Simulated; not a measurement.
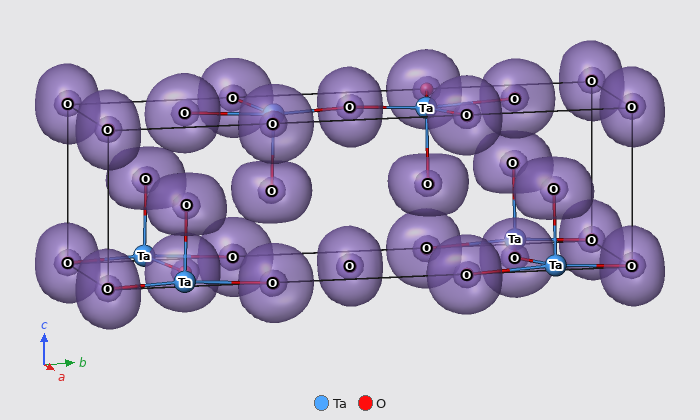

Figure. Ta₂O₅. Isosurface of the ELF at 0.65 (purple), seen slightly off an axis. Core shells and regions of very low density are left out. Sticks mark near contacts.

Space group Pmmn; a structure from a database of computed crystals, not necessarily the ambient phase; started from the database structure prototype, which need not be the ambient phase.

Computed with DFT, HSE06, plane waves, PAW.

In a PAW calculation such maps are meaningful between the atoms, not at the nuclei.

> Describe the localisation domains.

At this value the surface marks out ten regions wrapped around O (the valence shell of each), counted in one cell of 14 atoms. Regions shared between cells count once. Along the contacts the grid gives the following. Ta–O (1.86 Å): the ELF peaks at about 0.80 in the valence shell of O, 0.5 Å from its nucleus, and drops to about 0.25 between the two atoms (no shared electron pair shows on this line). Ta–O (1.90 Å): the ELF peaks at about 0.85 in the valence shell of O, 0.6 Å from its nucleus, and drops to about 0.25 between the two atoms: no shared electron pair shows on this line.

> Does the calculation make it a metal, or give it a gap?

It is gapped, with a Kohn–Sham gap of 3.8 eV on the k-point mesh (the band edges may lie off the mesh, which would make the gap smaller).

Cost: the HSE06 single point behind this (14 atoms in its input) needed 2.3 min on one NVIDIA H100 GPU, with 2 threads of AMD EPYC 7R13 (Zen 3). The host was shared, and the program was a development build.
